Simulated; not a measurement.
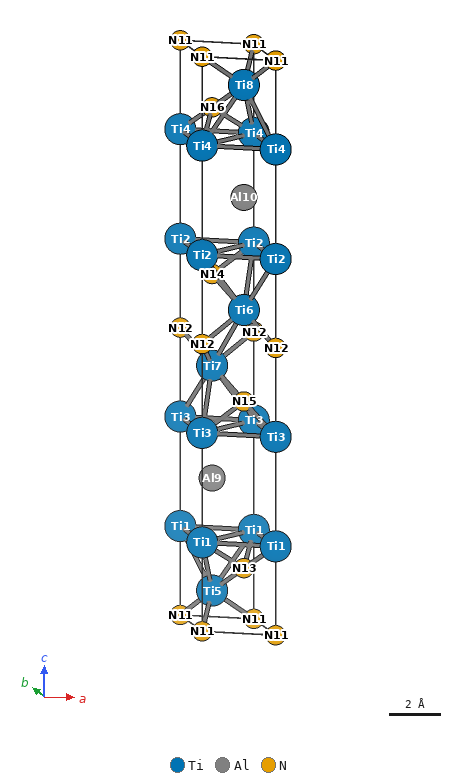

*The structure as given in the input (ball-and-stick view of the cell of the calculation, seen slightly off an axis; atoms are numbered from 1 in the order of the input).*

**Field-gradient calculation of Ti₄AlN₃**

- system: Ti₄AlN₃ (P6₃/mmc, 16 atoms in the cell)
- method: DFT, PBE, plane waves, PAW, no spin polarisation

The structure derives from an entry of the Crystallography Open Database. Some settings of this run were made unusual or wrong on purpose. Figures and captions count atoms from 1; the log counts them from 0 in places.

### Input
```yaml
crystal:
  lattice:
    - [2.9909991415, 0.0, 0.0]
    - [-1.4954995707, 2.5902812392, 0.0]
    - [0.0, 0.0, 23.396]
  atoms:
    - { symbol: Ti, position: [0.0, 0.0, 0.1547] }
    - { symbol: Ti, position: [0.0, 0.0, 0.6547] }
    - { symbol: Ti, position: [0.0, 0.0, 0.3453] }
    - { symbol: Ti, position: [0.0, 0.0, 0.8453] }
    - { symbol: Ti, position: [0.3333333333, 0.6666666667, 0.0542] }
    - { symbol: Ti, position: [0.6666666667, 0.3333333333, 0.5542] }
    - { symbol: Ti, position: [0.3333333333, 0.6666666667, 0.4458] }
    - { symbol: Ti, position: [0.6666666667, 0.3333333333, 0.9458] }
    - { symbol: Al, position: [0.3333333333, 0.6666666667, 0.25] }
    - { symbol: Al, position: [0.6666666667, 0.3333333333, 0.75] }
    - { symbol: "N", position: [0.0, 0.0, 0.0] }
    - { symbol: "N", position: [0.0, 0.0, 0.5] }
    - { symbol: "N", position: [0.6666666667, 0.3333333333, 0.10496] }
    - { symbol: "N", position: [0.3333333333, 0.6666666667, 0.60496] }
    - { symbol: "N", position: [0.6666666667, 0.3333333333, 0.39504] }
    - { symbol: "N", position: [0.3333333333, 0.6666666667, 0.89504] }
kpoints:
  mp_grid: { grid: [14, 14, 2] }
scf:
  occupations: { method: fixed }
  max_iter: 75
hamiltonian:
  xc: pbe
  pseudopotentials: { kind: paw, frozen_core: stored }
output:
  forces: true
  stress: true
  populations: true
  efg: { quadrupole_moments_barn: { Ti: 0.247, Al: 0.1466, "N": 0.02044 } }
```

Machine: 4 threads of AMD EPYC (Zen 5), 64 GiB of memory available, shared host.

Command:
```bash
dft run input.yaml --threads 4 --pin off --max-ram 8192MiB --backend cpu --events-out ev --progress --plain --runs-dir out
```

### Output
```
Engine: dft, x86_64-unknown-linux-gnu
Pseudopotentials: kind: paw
Pseudopotential: Ti, paw, valence charge 12, recommended cutoff 420 eV (normal), Ti.paw
Pseudopotential: Al, paw, valence charge 3, recommended cutoff 420 eV (normal), Al.paw
Pseudopotential: N, paw, valence charge 5, recommended cutoff 420 eV (normal), N.paw
Functional definition: PBE
  parameter kappa = 0.804
  parameter beta = 0.06672455060314922
  exchange = pbe_x(kappa = kappa, mu = beta*pi^2/3)
  correlation = pbe_c(beta = beta)
Crystal: 16 atoms, lattice volume = 181.261 Å³
Basis set: ecut = 420 eV, 3427 PW (Γ), exchange–correlation on 40×40×320 points (8 copies of the dense FFT grid, shifted against one another)
Bands: 82, of which v1, the nominal top of the filled ones, is band 66 counted from 1 (65 counted from 0)
Symmetry: 24 space group operations
Space group: P63/mmc (ITA 194), of the structure as read, at distance tolerance 5.7e-5 Å
k-points: 48 of 392
Non-local potential: Ti, projectors of the file, l = 0: 3, l = 1: 2, l = 2: 3, l = 3: 1
Non-local potential: Al, projectors of the file, l = 0: 2, l = 1: 2, l = 2: 1
Non-local potential: N, projectors of the file, l = 0: 2, l = 1: 2, l = 2: 1
PAW form: soft (Blöchl's): semilocal exchange-correlation on the pseudo side does not see the compensation charge
PAW one-centre angular grid: Ti, 590 points (default); XC on 64 Gauss nodes
PAW one-centre angular grid: Al, 110 points (default); XC on 64 Gauss nodes
PAW one-centre angular grid: N, 110 points (default); XC on 64 Gauss nodes
Initial density: superposition of atomic densities (neutral atoms: chi_scale 0, normalization atom), corrected by the library's trained network
Initial wavefunctions: pseudopotential atomic-orbital guess
Functional: x = pbe(κ = 0.804, μ = 0.2195149727645171), c = pbe(β = 0.06672455060314922)
SCF iter   1: F=—  HF=-23399.858607 eV  |F-HF|=—  |Δ(HF+E_count)|=         —  Δρ=2.36e-3  dr2=2.79e-2  ethr=1.77e-3  ⟨swp⟩=3.9  Hψ=13145  notcnv=0  defer=569
preconditioner: auto → Resta (q_TF=auto, 2.588 Å⁻¹)  ε∞=10.0  [insulator: Δε(μ)=0.002 eV  Ē_g=7.578 eV  n_scr=60 (ndim 8)  ℏωp=22.7 eV  f_vac=0.000  ε∞_Penn≈10.0]
SCF iter   2: F=—  HF=-23399.860649 eV  |F-HF|=—  |Δ(HF+E_count)|=   2.04e-3  Δρ=2.64e-3  dr2=4.98e-2  ethr=2.11e-5  ⟨swp⟩=2.3  Hψ=4920  notcnv=0  defer=669
SCF iter   3: F=—  HF=-23399.858707 eV  |F-HF|=—  |Δ(HF+E_count)|=   1.94e-3  Δρ=9.19e-4  dr2=1.36e-3  ethr=2.11e-5  ⟨swp⟩=2.0  Hψ=4066  notcnv=0  defer=664
SCF iter   4: F=—  HF=-23399.859027 eV  |F-HF|=—  |Δ(HF+E_count)|=   3.19e-4  Δρ=2.75e-4  dr2=1.95e-4  ethr=1.03e-6  ⟨swp⟩=2.0  Hψ=4800  notcnv=0  defer=663
SCF iter   5: F=—  HF=-23399.859021 eV  |F-HF|=—  |Δ(HF+E_count)|=   5.74e-6  Δρ=9.08e-5  dr2=5.62e-5  ethr=1.47e-7  ⟨swp⟩=2.0  Hψ=4809  notcnv=0  defer=486
SCF iter   6: F=—  HF=-23399.859012 eV  |F-HF|=—  |Δ(HF+E_count)|=   8.55e-6  Δρ=4.44e-5  dr2=3.76e-6  ethr=4.26e-8  ⟨swp⟩=2.0  Hψ=4278  notcnv=0  defer=475
SCF iter   7: F=—  HF=-23399.859012 eV  |F-HF|=—  |Δ(HF+E_count)|=   4.76e-7  Δρ=1.74e-5  dr2=2.34e-6  ethr=2.85e-9  ⟨swp⟩=2.0  Hψ=5085  notcnv=0  defer=475
SCF iter   8: F=—  HF=-23399.859012 eV  |F-HF|=—  |Δ(HF+E_count)|=   7.57e-8  Δρ=6.60e-6  dr2=2.24e-7  ethr=1.77e-9  ⟨swp⟩=1.7  Hψ=3834  notcnv=0  defer=475
SCF iter   9: F=-23399.859012 eV  HF=-23399.859012 eV  |F-HF|=2.91e-10  |Δ(HF+E_count)|=   1.63e-8  Δρ=1.65e-6  dr2=3.26e-9  ethr=7.58e-11  ⟨swp⟩=12.0  Hψ=17113  notcnv=0
SCF 1 converged in 9 iterations: F = -23399.859012 eV  dr2 = 3.26e-9
  greatest PAW one-centre occupation: 0.999 electrons in one spin orbital (limit 2), on the Ti atom at site 7 (counted from 0), in its partial waves of l = 0
SCF converged after 9 iterations
Free energy (F): -23399.859012 eV
Harris-Foulkes:  -23399.859012 eV  (|F-HF|=2.91e-10)
Internal energy: -23399.859012 eV  (E = F + TS)
E sigma→0 (E₀):  -23399.859012 eV
Fermi energy:    14.719071 eV
--- Per-component energies (eV) ---
  E_band       = -1016.658544
  E_kinetic    = 3031.767311
  E_local      = -13014.608587  (includes V_loc(G=0)·N_el)
  E_nonlocal   = 344.648740
  E_hartree    = 5808.058685
  E_xc         = -1234.522068
  E_vxc        = -1512.329806  (∫ρ·V_xc dr)
  E_paw        = -10075.015499  (= ΣΔE_a)
  E_vpaw       = -1482.255121  (= ΣTr[D̂ρ^β])
  E_aug_tail   = 0.001387  (compensation charges beyond the density's cutoff)
  E_ewald      = -8260.188980
  E_smearing   = -0.000000  (= −TS)
  E_closure    = 0.000000  (closes the sum)
  Σ components = -23399.859012   (vs F -23399.859012, Δ=0.00e0)
--- Forces (eV/Å), atoms counted from 1 ---
  atom   1  Ti    -0.00000000     0.00000000    -0.18358289
  atom   2  Ti    -0.00000000     0.00000000    -0.18358289
  atom   3  Ti    -0.00000000     0.00000000     0.18358289
  atom   4  Ti     0.00000000    -0.00000000     0.18358289
  atom   5  Ti     0.00000000    -0.00000000    -0.20534146
  atom   6  Ti    -0.00000000     0.00000000    -0.20534146
  atom   7  Ti     0.00000000    -0.00000000     0.20534146
  atom   8  Ti    -0.00000000     0.00000000     0.20534146
  atom   9  Al     0.00000000    -0.00000000     0.00000000
  atom  10  Al    -0.00000000     0.00000000     0.00000000
  atom  11  N      0.00000000    -0.00000000     0.00000000
  atom  12  N      0.00000000    -0.00000000     0.00000000
  atom  13  N      0.00000000    -0.00000000     0.31107074
  atom  14  N     -0.00000000     0.00000000     0.31107074
  atom  15  N      0.00000000    -0.00000000    -0.31107074
  atom  16  N     -0.00000000     0.00000000    -0.31107074
  max |Σ_I F_I| component: 1.67e-16 eV/Å
--- Stress (GPa, compression-positive) ---
        0.336532       0.000000       0.000000
        0.000000       0.336532       0.000000
        0.000000       0.000000       1.322125
  P = ⅓ Tr σ = 0.6651 GPa (6.651 kbar)
--- PAW observables at the nuclei: V_zz in 10²¹ V/m², potentials from the cell's mean, atoms counted from 1 ---
  atom   1  Ti V_zz =    +1.402736   η = 0.0000   by run symmetry: allowed   C_q = +8.3777 MHz
            electrostatic potential = -2532.654511 V   contact ρ = none
  atom   2  Ti V_zz =    +1.402736   η = 0.0000   by run symmetry: allowed   C_q = +8.3777 MHz
            electrostatic potential = -2532.654511 V   contact ρ = none
  atom   3  Ti V_zz =    +1.402736   η = 0.0000   by run symmetry: allowed   C_q = +8.3777 MHz
            electrostatic potential = -2532.654511 V   contact ρ = none
  atom   4  Ti V_zz =    +1.402736   η = 0.0000   by run symmetry: allowed   C_q = +8.3777 MHz
            electrostatic potential = -2532.654511 V   contact ρ = none
  atom   5  Ti V_zz =    -0.490451   η = 0.0000   by run symmetry: allowed   C_q = -2.9292 MHz
            electrostatic potential = -2531.997400 V   contact ρ = none
  atom   6  Ti V_zz =    -0.490451   η = 0.0000   by run symmetry: allowed   C_q = -2.9292 MHz
            electrostatic potential = -2531.997400 V   contact ρ = none
  atom   7  Ti V_zz =    -0.490451   η = 0.0000   by run symmetry: allowed   C_q = -2.9292 MHz
            electrostatic potential = -2531.997400 V   contact ρ = none
  atom   8  Ti V_zz =    -0.490451   η = 0.0000   by run symmetry: allowed   C_q = -2.9292 MHz
            electrostatic potential = -2531.997400 V   contact ρ = none
  atom   9  Al V_zz =    -3.978410   η = 0.0000   by run symmetry: allowed   C_q = -14.1026 MHz
            electrostatic potential = -1235.937756 V   contact ρ = none
  atom  10  Al V_zz =    -3.978410   η = 0.0000   by run symmetry: allowed   C_q = -14.1026 MHz
            electrostatic potential = -1235.937756 V   contact ρ = none
  atom  11  N  V_zz =    -0.330995   η = 0.0000   by run symmetry: allowed   C_q = -0.1636 MHz
            electrostatic potential = -519.931852 V   contact ρ = none
  atom  12  N  V_zz =    -0.330995   η = 0.0000   by run symmetry: allowed   C_q = -0.1636 MHz
            electrostatic potential = -519.931852 V   contact ρ = none
  atom  13  N  V_zz =    +0.113159   η = 0.0000   by run symmetry: allowed   C_q = +0.0559 MHz
            electrostatic potential = -519.719048 V   contact ρ = none
  atom  14  N  V_zz =    +0.113159   η = 0.0000   by run symmetry: allowed   C_q = +0.0559 MHz
            electrostatic potential = -519.719048 V   contact ρ = none
  atom  15  N  V_zz =    +0.113159   η = 0.0000   by run symmetry: allowed   C_q = +0.0559 MHz
            electrostatic potential = -519.719048 V   contact ρ = none
  atom  16  N  V_zz =    +0.113159   η = 0.0000   by run symmetry: allowed   C_q = +0.0559 MHz
            electrostatic potential = -519.719048 V   contact ρ = none
--- Band table (eV; the first three rows and the last of 48) ---
  k-point 0: bands = ["-43.1194", "-43.1194", "-43.0825", "-43.0825", "-42.3351", "-42.3350", "-42.3350", "-42.3349", "-19.6247", "-19.6246", "-19.3730", "-19.3727", "-19.1793", "-19.1793", "-19.1793", "-19.1793", "-19.1593", "-19.1593", "-19.1593", "-19.1593", "-18.6573", "-18.6541", "-18.6373", "-18.6343", "-18.3956", "-18.3956", "-18.3955", "-18.3955", "-18.3955", "-18.3955", "-18.3955", "-18.3955", "-2.1174", "-2.1153", "-1.4060", "-1.4009", "-0.3832", "-0.3794", "6.1789", "6.2919", "7.0448", "7.3987", "8.2749", "8.7326", "9.4856", "9.4856", "9.4859", "9.4859", "10.1182", "10.1182", "10.1189", "10.1189", "10.4571", "11.0204", "11.7790", "11.7790", "11.7802", "11.7802", "12.0443", "12.5733", "14.0851", "14.3116", "14.3869", "14.3869", "14.3900", "14.3900", "15.0439", "15.0770", "15.0770", "15.0875", "15.0875", "15.1183", "15.5465", "15.5465", "15.5553", "15.5553", "16.0813", "16.1571", "16.2681", "16.2681", "16.3088", "16.3088"]
  k-point 1: bands = ["-43.1194", "-43.1194", "-43.0825", "-43.0825", "-42.3351", "-42.3351", "-42.3349", "-42.3349", "-19.6246", "-19.6246", "-19.3729", "-19.3729", "-19.1793", "-19.1793", "-19.1793", "-19.1793", "-19.1593", "-19.1593", "-19.1593", "-19.1593", "-18.6558", "-18.6558", "-18.6356", "-18.6356", "-18.3956", "-18.3956", "-18.3956", "-18.3956", "-18.3955", "-18.3955", "-18.3955", "-18.3955", "-2.1164", "-2.1164", "-1.4035", "-1.4035", "-0.3813", "-0.3813", "6.2292", "6.2292", "7.2078", "7.2078", "8.5126", "8.5126", "9.4857", "9.4857", "9.4857", "9.4857", "10.1185", "10.1185", "10.1185", "10.1185", "10.7177", "10.7177", "11.7795", "11.7795", "11.7795", "11.7795", "12.3328", "12.3328", "14.2041", "14.2041", "14.3885", "14.3885", "14.3885", "14.3885", "15.0822", "15.0822", "15.0822", "15.0822", "15.0832", "15.0832", "15.5509", "15.5509", "15.5509", "15.5509", "16.1177", "16.1177", "16.2874", "16.2874", "16.2874", "16.2874"]
  k-point 2: bands = ["-43.1157", "-43.1157", "-43.0796", "-43.0796", "-42.3320", "-42.3319", "-42.3319", "-42.3318", "-19.6153", "-19.6152", "-19.3729", "-19.3726", "-19.2019", "-19.2019", "-19.1864", "-19.1864", "-19.1855", "-19.1855", "-19.1631", "-19.1631", "-18.6526", "-18.6496", "-18.6348", "-18.6319", "-18.4183", "-18.4182", "-18.4180", "-18.4180", "-18.4005", "-18.4005", "-18.4005", "-18.4004", "-2.0401", "-2.0381", "-1.3639", "-1.3592", "-0.3919", "-0.3885", "6.2885", "6.3864", "7.1499", "7.4723", "8.2943", "8.7349", "9.4892", "9.4946", "9.5149", "9.5151", "9.7405", "9.9046", "10.1185", "10.1192", "10.7420", "11.0828", "11.3615", "11.4644", "11.6758", "11.6767", "12.1735", "12.4928", "14.0993", "14.1925", "14.2152", "14.4353", "14.4872", "14.4908", "14.8473", "14.9161", "15.0215", "15.1170", "15.1302", "15.1446", "15.6121", "15.6236", "15.7208", "15.7627", "16.0733", "16.1537", "16.2144", "16.2377", "16.2728", "16.2747"]
  k-point 47: bands = ["-43.0262", "-43.0262", "-43.0233", "-43.0233", "-42.2648", "-42.2648", "-42.2647", "-42.2647", "-19.5935", "-19.5935", "-19.5543", "-19.5543", "-19.5127", "-19.5127", "-19.4484", "-19.4484", "-19.3305", "-19.3305", "-19.3077", "-19.3077", "-18.7426", "-18.7426", "-18.7397", "-18.7397", "-18.6546", "-18.6546", "-18.6523", "-18.6523", "-18.5822", "-18.5822", "-18.5798", "-18.5798", "-0.5551", "-0.5551", "-0.5399", "-0.5399", "-0.2369", "-0.2369", "8.0041", "8.0041", "8.3075", "8.3075", "8.6350", "8.6350", "8.7169", "8.7169", "9.2211", "9.2211", "9.2830", "9.2830", "9.6325", "9.6325", "9.6857", "9.6857", "9.8402", "9.8402", "11.8727", "11.8727", "12.3946", "12.3946", "13.2371", "13.2371", "13.3547", "13.3547", "14.2172", "14.2172", "15.1693", "15.1693", "15.6301", "15.6301", "15.8156", "15.8156", "16.1019", "16.1019", "16.2484", "16.2484", "16.3251", "16.3251", "16.6830", "16.6830", "16.7549", "16.7549"]
--- Löwdin populations: 16 sites ---
  site symbol       q [e]
     0     Ti     11.3468
     1     Ti     11.3468
     2     Ti     11.3468
     3     Ti     11.3468
     4     Ti     11.1671
     5     Ti     11.1671
     6     Ti     11.1671
     7     Ti     11.1671
     8     Al      3.4137
     9     Al      3.4137
    10      N      5.7978
    11      N      5.7978
    12      N      5.7171
    13      N      5.7171
    14      N      5.7171
    15      N      5.7171
  spilling = 0.004947 (of n_electrons = 132.000000)
```

### File populations.tsv
```
# site	symbol	l	j	q
# orbitals = lowdin
# n_electrons = 132.000000
# spilling = 0.004947
0	Ti	0_3S	-	1.887990
0	Ti	0_4S	-	0.521640
0	Ti	1_3P	-	5.987166
0	Ti	2_3D	-	2.949992
1	Ti	0_3S	-	1.887990
1	Ti	0_4S	-	0.521640
1	Ti	1_3P	-	5.987166
1	Ti	2_3D	-	2.949992
2	Ti	0_3S	-	1.887990
2	Ti	0_4S	-	0.521640
2	Ti	1_3P	-	5.987166
2	Ti	2_3D	-	2.949992
3	Ti	0_3S	-	1.887990
3	Ti	0_4S	-	0.521640
3	Ti	1_3P	-	5.987166
3	Ti	2_3D	-	2.949992
4	Ti	0_3S	-	1.895109
4	Ti	0_4S	-	0.487552
4	Ti	1_3P	-	5.988630
4	Ti	2_3D	-	2.795857
5	Ti	0_3S	-	1.895109
5	Ti	0_4S	-	0.487552
5	Ti	1_3P	-	5.988630
5	Ti	2_3D	-	2.795857
6	Ti	0_3S	-	1.895109
6	Ti	0_4S	-	0.487552
6	Ti	1_3P	-	5.988630
6	Ti	2_3D	-	2.795857
7	Ti	0_3S	-	1.895109
7	Ti	0_4S	-	0.487552
7	Ti	1_3P	-	5.988630
7	Ti	2_3D	-	2.795857
8	Al	0_3S	-	1.011836
8	Al	1_3P	-	2.401814
9	Al	0_3S	-	1.011836
9	Al	1_3P	-	2.401814
10	N	0_2S	-	1.550403
10	N	1_2P	-	4.247407
11	N	0_2S	-	1.550403
11	N	1_2P	-	4.247407
12	N	0_2S	-	1.532276
12	N	1_2P	-	4.184792
13	N	0_2S	-	1.532276
13	N	1_2P	-	4.184792
14	N	0_2S	-	1.532276
14	N	1_2P	-	4.184792
15	N	0_2S	-	1.532276
15	N	1_2P	-	4.184792
```

### What the run reported

| quantity | value |
| --- | --- |
| outcome | converged |
| space group (tolerance 0.01 Å) | P6₃/mmc (194) |
| electrons treated | 132 |
| free energy | −23399.8590 eV |
| Fermi energy | 14.719 eV |
| pressure | 0.67 GPa |
| field gradient V_zz (10²¹ V/m²) | Ti 1.40, Ti 1.40, Ti 1.40, Ti 1.40, Ti −0.49, Ti −0.49, Ti −0.49, Ti −0.49 (the first 8 of 16 sites) |
| largest force (length of the vector), held atoms and coordinates included | 0.311 eV/Å |
| wall time | 4.6 s (CPU time 17 s) |
| peak memory | 1 GiB |

A setting was made wrong on purpose: fixed occupations whatever the gap (`scf.occupations`). It hardly changed the energy here: the run converged to that of the sound run within 1 meV per atom. Warnings of the run: filled and empty bands overlap.
